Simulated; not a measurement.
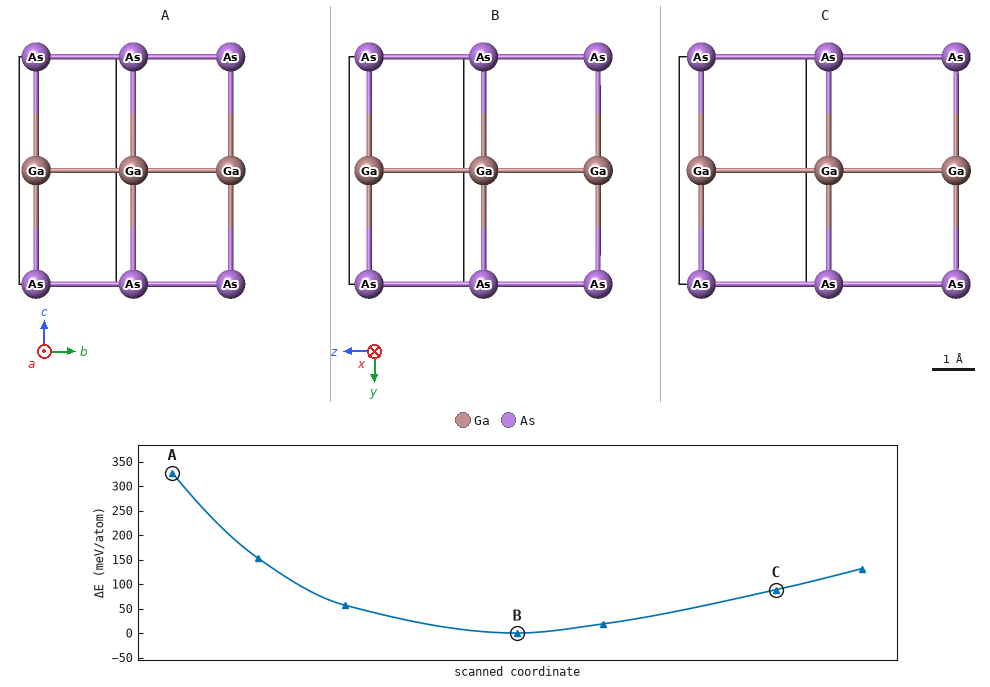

Frames of a one-coordinate scan of solid GaAs (Pmm2). x, y and z are the Cartesian axes of the input. The picture is a ball-and-stick view of the cell of the calculation, reduced to other axes, repeated 3 × 3 × 1 with one cell outlined, seen along the a axis. Lengths and directions refer to the drawn axes.

Level of theory: DFT PBE, scalar-relativistic, plane waves, PAW. (plane-wave cutoff 420 eV; k-point mesh 22 × 12 × 22; occupations gaussian; smearing width 0.15 eV; no spin polarisation). Energies (free energies at the smearing named) are counted from the relaxed crystal.

**Which coordinate changes from frame to frame?**

The cell is strained along z alone, with the atoms kept at their fractional coordinates. In the frames the strain is −0.15 (A), 0.00 (B), 0.1125 (C). The lowest computed point lies at the strain 0.00 (0 meV/atom). The distortion keeps the space group Pmm2. At the strain −0.15 the cell of the drawing goes b 2.744 → 2.333 Å.

Time and hardware: 7 of the runs behind this (PBE single point; inputs of 2 atoms) needed 15 to 25 s of wall time each (median 20 s), on one thread of AMD EPYC 9R45 (Zen 5). The hosts were shared with other jobs. The program was a development build.
